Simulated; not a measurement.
# A series of single points on Ag

System: Ag (R3m, 8 atoms in the cell).
Method: DFT LDA, scalar-relativistic, plane waves, PAW, no spin polarisation.

The 6 runs differ only in the geometry, by a shift of atoms along one path in a fixed cell. The shift s is measured from run 4: Ag1 moves along the Cartesian direction (0.58, 0.58, 0.58). The structure derives from a Materials Project entry.

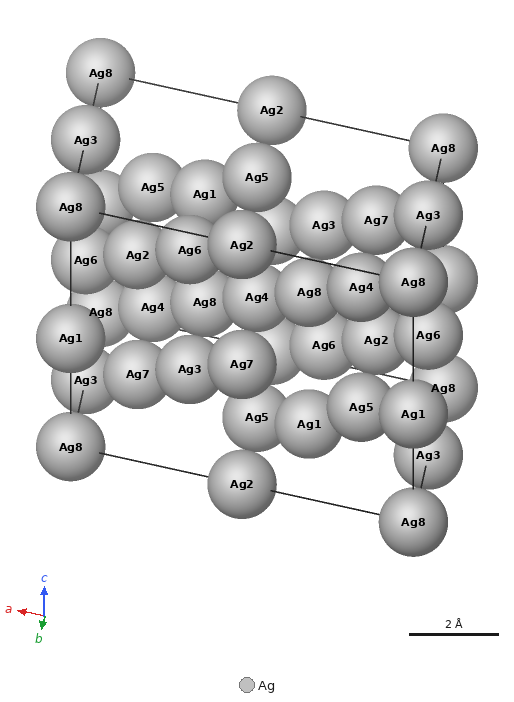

Figure 1. The structure of run 4 (spheres-only view of the cell 3 times as large as that of the calculation, set on its symmetry axes, seen at an oblique angle; atoms are numbered from 1 in the order of the input). An atom can appear more than once, as a periodic image.

## Input of run 4
```yaml
crystal:
  lattice:
    - [-3.311308, -3.311308, 3.311308]
    - [-3.311308, 3.311308, -3.311308]
    - [3.311308, -3.311308, -3.311308]
  atoms:
    - { symbol: Ag, position: [0.45095333, 0.45095333, 0.45095333] }
    - { symbol: Ag, position: [0.0, 0.5, 0.5] }
    - { symbol: Ag, position: [0.5, 0.0, 0.5] }
    - { symbol: Ag, position: [0.0, 0.0, 0.5] }
    - { symbol: Ag, position: [0.5, 0.5, 0.0] }
    - { symbol: Ag, position: [0.0, 0.5, 0.0] }
    - { symbol: Ag, position: [0.5, 0.0, 0.0] }
    - { symbol: Ag, position: [0.0, 0.0, 0.0] }
basis:
  ecutwfc: 420
kpoints:
  mp_grid: { grid: [10, 10, 10] }
hamiltonian:
  xc: lda
scf:
  occupations: { method: gaussian, width: 0.15 }
output:
  forces: true
  stress: true
  eigenvalues: true
```

Command:
```bash
dft run input.yaml --threads 2 --pin off --max-ram 5120MiB --backend cpu --events-out ev --progress --plain --runs-dir out
```

Run 3 differs from it as follows:
```diff
-    - { symbol: Ag, position: [0.45095333, 0.45095333, 0.45095333] }
+    - { symbol: Ag, position: [0.4901836917, 0.4901836917, 0.4901836917] }
```

## Results, with one run withheld

| run | shift s of Ag1 (Å) | free energy per atom, from the lowest run given (meV) | pressure (GPa) | force along the path (eV/Å) |
| --- | --- | --- | --- | --- |
| 1 | −0.7313 | 45.63 | −8.92 | 2.643 |
| 2 | −0.5063 | 0.00 | −10.84 | 0.861 |
| 3 | −0.2250 | ? | ? | ? |
| 4 | 0.0000 | 7.12 | −10.51 | −1.173 |
| 5 | 0.0562 | 16.67 | −10.08 | −1.558 |
| 6 | 0.1125 | 29.27 | −9.56 | −2.040 |

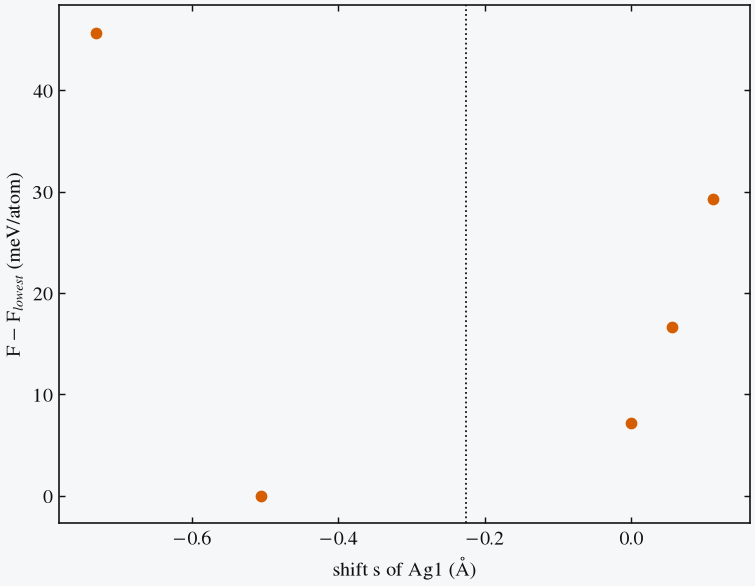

Figure 2. Free energy per atom of the runs given; the dotted line marks run 3.

Fit the runs given and predict run 3.

A cubic polynomial in the coordinate, fitted to the 5 runs given, misses them by at most 0.38 meV per atom. With x = s + 0.2138, it reads F = −14.562 + 36.831 x + 296.76 x² + 1.6403 x³ (meV per atom). At run 3 it gives −14.94 meV per atom, and the run itself gives −10.53. The slope of the fit gives a force −dF/ds of −0.241 eV/Å along the path (summed over the atoms that move), and the printed forces give −0.185 eV/Å. The fit has its minimum at s = −0.2759 Å.

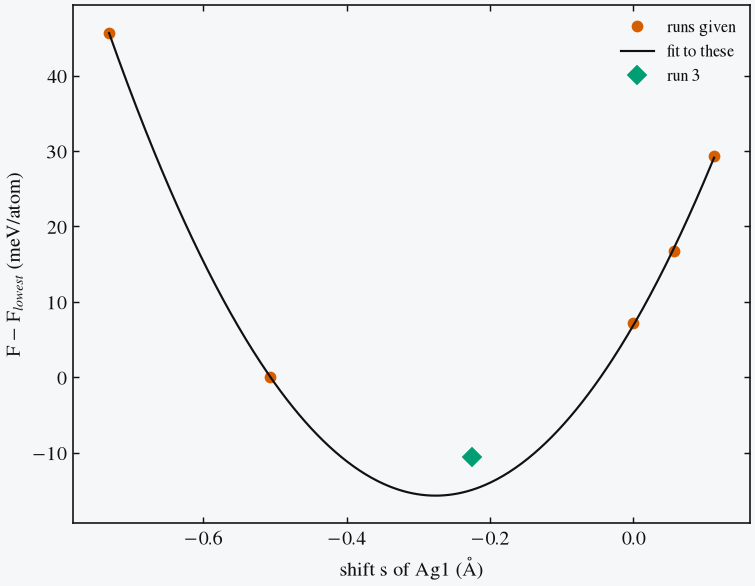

Figure 3. The fit and the withheld run.

## Output, shortened to warnings, some set-up lines, iterations and results (run 3)
```
Basis set: ecut = 420 eV, 2899 PW (Γ)
Symmetry: 6 space group operations
k-points: 116 of 1000 (time reversal used)
Initial density: superposition of atomic densities (neutral atoms: chi_scale 0, normalization atom), corrected by the library's trained network
[...]
SCF iter   1: F=—  HF=-59664.291843 eV  |F-HF|=—  |Δ(HF+E_count)|=         —  Δρ=1.40e-2  dr2=2.46e-1  ethr=1.77e-3  ⟨swp⟩=4.7  Hψ=31628  notcnv=0  defer=312
SCF iter   2: F=—  HF=-59664.226737 eV  |F-HF|=—  |Δ(HF+E_count)|=   6.51e-2  Δρ=4.20e-3  dr2=1.49e-2  ethr=1.62e-4  ⟨swp⟩=2.3  Hψ=17709  notcnv=0  defer=391
SCF iter   3: F=—  HF=-59664.222244 eV  |F-HF|=—  |Δ(HF+E_count)|=   4.49e-3  Δρ=1.70e-3  dr2=1.38e-3  ethr=9.82e-6  ⟨swp⟩=2.1  Hψ=12814  notcnv=0  defer=391
SCF iter   4: F=—  HF=-59664.221997 eV  |F-HF|=—  |Δ(HF+E_count)|=   2.48e-4  Δρ=1.56e-4  dr2=1.76e-5  ethr=9.05e-7  ⟨swp⟩=3.1  Hψ=20949  notcnv=0  defer=391
SCF iter   5: F=—  HF=-59664.221905 eV  |F-HF|=—  |Δ(HF+E_count)|=   9.19e-5  Δρ=1.84e-5  dr2=5.34e-7  ethr=1.16e-8  ⟨swp⟩=3.1  Hψ=20236  notcnv=0  defer=391
SCF iter   6: F=-59664.221905 eV  HF=-59664.221905 eV  |F-HF|=8.40e-9  |Δ(HF+E_count)|=   1.10e-7  Δρ=3.32e-6  dr2=1.55e-8  ethr=6.58e-11  ⟨swp⟩=9.3  Hψ=45717  notcnv=0
SCF 1 converged in 6 iterations: F = -59664.221905 eV  dr2 = 1.55e-8
SCF converged after 6 iterations
Free energy (F): -59664.221905 eV
Harris-Foulkes:  -59664.221905 eV  (|F-HF|=8.40e-9)
Internal energy: -59664.180539 eV  (E = F + TS)
E sigma→0 (E₀):  -59664.201222 eV
Entropy (-TS):   -0.041366 eV (-5.171 meV/atom)
Fermi energy:    15.567664 eV
--- Per-component energies (eV) ---
  E_band       = -2104.669330
  E_kinetic    = 4212.879181
  E_local      = -18362.338701  (includes V_loc(G=0)·N_el)
  E_nonlocal   = 693.728902
  E_hartree    = 8264.801052
  E_xc         = -1464.972824
  E_vxc        = -1870.964795  (∫ρ·V_xc dr)
  E_paw        = -30163.473094  (= ΣΔE_a)
  E_vpaw       = -3307.597385  (= ΣTr[D̂ρ^β])
  E_aug_tail   = 0.002051  (compensation charges beyond the density's cutoff)
  E_ewald      = -22850.605566
  E_core_change = 5.798460  (= ΣΔE_core)
  E_smearing   = -0.041366  (= −TS)
  E_closure    = -0.000000  (closes the sum)
  Σ components = -59664.221905   (vs F -59664.221905, Δ=0.00e0)
--- Forces (eV/Å), atoms counted from 1 ---
  atom   1  Ag    -0.10676476    -0.10676476    -0.10676476
  atom   2  Ag     0.02622087     0.02622087    -0.03209911
  atom   3  Ag     0.02622087    -0.03209911     0.02622087
  atom   4  Ag    -0.00011620     0.00032344     0.00032344
  atom   5  Ag    -0.03209911     0.02622087     0.02622087
  atom   6  Ag     0.00032344    -0.00011620     0.00032344
  atom   7  Ag     0.00032344     0.00032344    -0.00011620
  atom   8  Ag     0.08589179     0.08589179     0.08589179
  max |Σ_I F_I| component: 3.38e-7 eV/Å
--- Stress (GPa, compression-positive) ---
      -11.364301       0.017913       0.017913
        0.017913     -11.364301       0.017913
        0.017913       0.017913     -11.364301
  P = ⅓ Tr σ = -11.3643 GPa (-113.643 kbar)
```

Run times: 6 timed runs behind this (LDA single point; inputs of 8 atoms) needed 56 to 69 s of wall time each (median 62 s), on 2 threads of AMD EPYC 7R43 (Zen 3). The hosts were shared with other jobs. The program was a development build.
